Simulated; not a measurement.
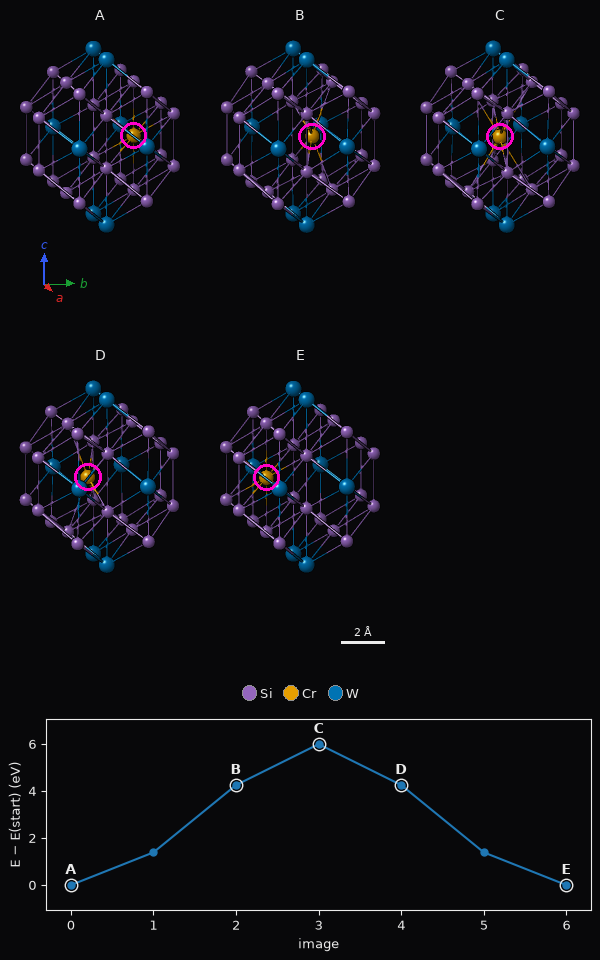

A search for the minimum-energy path of a defect cell of composition CrSi₁₆W₆ (23 atoms in the cell) by the nudged elastic band. Images are numbered from 0 (start) to 6 (end). Frames A to E are images 0, 2, 3, 4, 6. The picture is a ball-and-stick view of the atoms within 4.6 Å of the middle of the path, seen slightly off an axis. The moving atom is ringed, with any periodic copies. Bonds to atoms that aren't drawn are left out.

Level of theory: DFT PBE, scalar-relativistic, plane waves, PAW. Run with plane-wave cutoff 420 eV; k-point mesh 4 × 4 × 3; Gaussian smearing 0.1 eV; 5 movable images; climbing image.

Question: Describe the mechanism and the energy profile.

Answer: The two ends have the same energy, and the highest point, image 3, lies 6.00 eV above the start. The Cr atom travels furthest, 3.23 Å from end to end, along −b, on a straight line. At the highest image its nearest neighbour (Si) is 2.30 Å away, against 2.57 Å at the start, and the surrounding atoms stand up to 0.30 Å off the mean of their end positions. The band converged in 5 iterations. The largest component of the band force went from 4.6 to 0.024 eV/Å. The climbing image converged on the top of the path. Its curvatures weren't checked.

Limits of the set-up: the periodic images lie only 6.5 Å apart, so the values are limited by the cell's size.

Cost: 23 min on 4 threads of Intel(R) Xeon(R) Processor @ 2.50GHz (Skylake/Cascade Lake), on a shared host, peak memory 3.7 GiB.
